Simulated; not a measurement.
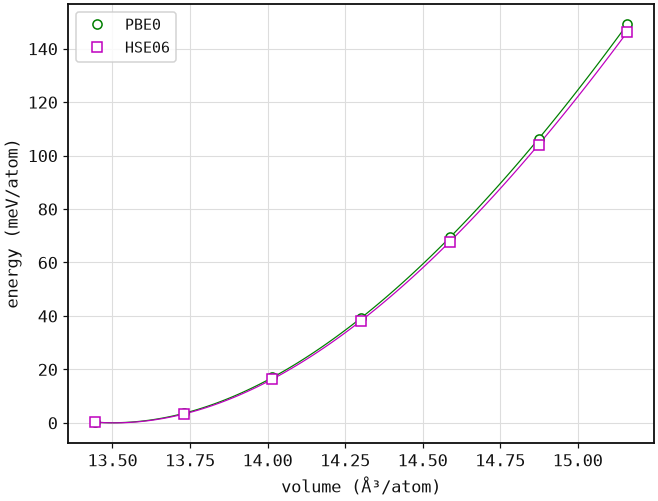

Computed with an electronic-structure code: plane-wave DFT, no spin polarisation; energies at scaled volumes of the given cell, shape and fractions fixed, counted from the fit's minimum, third-order Birch-Murnaghan fit. All runs: no spin polarisation.

k mesh 6×6×4; occupations Fermi–Dirac; smearing width 0.05 eV; potentials built-in PAW; wave cutoff 420 eV; density cutoff 1680 eV.

**Figure.** Energy against volume, with one curve for each functional, for Rh (space group P6_3/mmc).

The fitted equilibrium volumes, smallest first, are PBE0 13.500, HSE06 13.506 Å³/atom. The fitted bulk moduli, smallest first, are HSE06 294.6, PBE0 297.7 GPa.

Limits of the calculation: coarse k mesh; the atomic fractions, and in a volume scan the shape, are frozen while scaling, which makes layered, chain and framework solids too stiff.

Timing: 16 timed runs behind this (inputs of 2 atoms) took 8.7 to 92 s of wall time each (median 12 s), on 2 threads of AMD EPYC 7R13 (Zen 3) or Arm Neoverse V1, plus one NVIDIA H100 GPU for 7 of the runs. The hosts were shared with other jobs. The program was a development build.
